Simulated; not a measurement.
System: HfS₃, space group P2_1/m (No. 11), 8 atoms in the cell.

Space group P2_1/m (No. 11). a = 5.143 Å, b = 3.609 Å, c = 9.226 Å, α = 90.00°, β = 97.45°, γ = 90.00°
```json
{"atom": "Hf", "site": "2e", "symmetry": "m", "x": "0.2850", "y": "0.7500", "z": "0.6508"}
{"atom": "S", "site": "2e", "symmetry": "m", "x": "0.8770", "y": "0.7500", "z": "0.1792"}
{"atom": "S", "site": "2e", "symmetry": "m", "x": "0.2380", "y": "0.2500", "z": "0.4484"}
{"atom": "S", "site": "2e", "symmetry": "m", "x": "0.5269", "y": "0.2500", "z": "0.8206"}
```

DFT r2SCAN, scalar-relativistic, plane waves, PAW, no spin polarisation, 6×8×4 k mesh, 500 eV cutoff, Gaussian smearing of 0.02 eV.

Predict the main features of the band structure and density of states. The path is Γ–Z–D–B–Γ–A–E–Z–C2–Y2–Γ.

The bands leave a gap. The gap along this path is 1.48 eV, from the valence-band top at Γ to the conduction-band bottom at B; the smallest direct gap, at B, is only slightly larger at 1.51 eV. The top valence level at Γ is a single band, not degenerate (spin aside). The next level lies only 0.17 eV lower. The top valence band spans 1.1 eV and the lowest conduction band 2.6 eV. The direct gaps are 3.22 eV at E, 4.81 eV at Z and 3.12 eV at C2.

Spin-orbit coupling is left out, which matters for Hf.

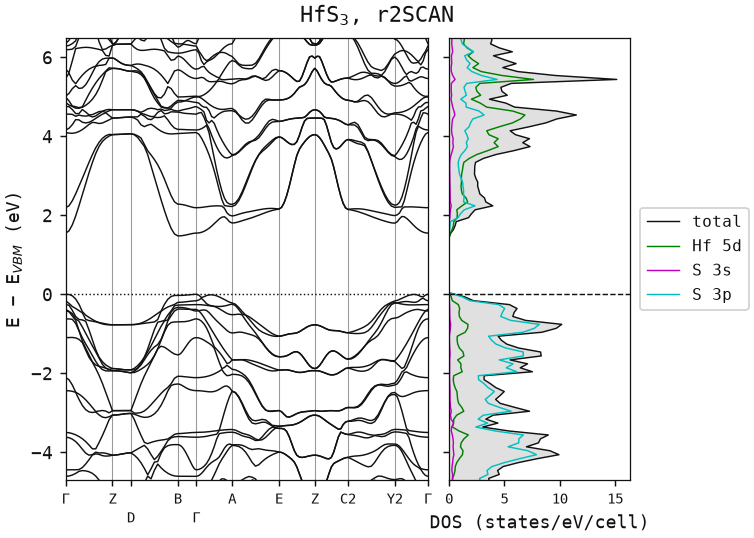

Band structure and density of states. Energies are counted from the top of the valence band. The path runs straight from each named point to the next. The partial curves are projected on Löwdin-orthogonalised atomic shells.

Time and hardware: a run of the r2SCAN single point behind this (8 atoms in its input) needed 2.8 min on 2 threads of Arm Neoverse V2, with a peak memory of 1.8 GiB. Command: `dft run input.yaml --threads 2 --pin off --max-ram 5120MiB --backend cpu --events-out ev --progress --plain --runs-dir out`. The host was shared with other jobs. The program was a development build.
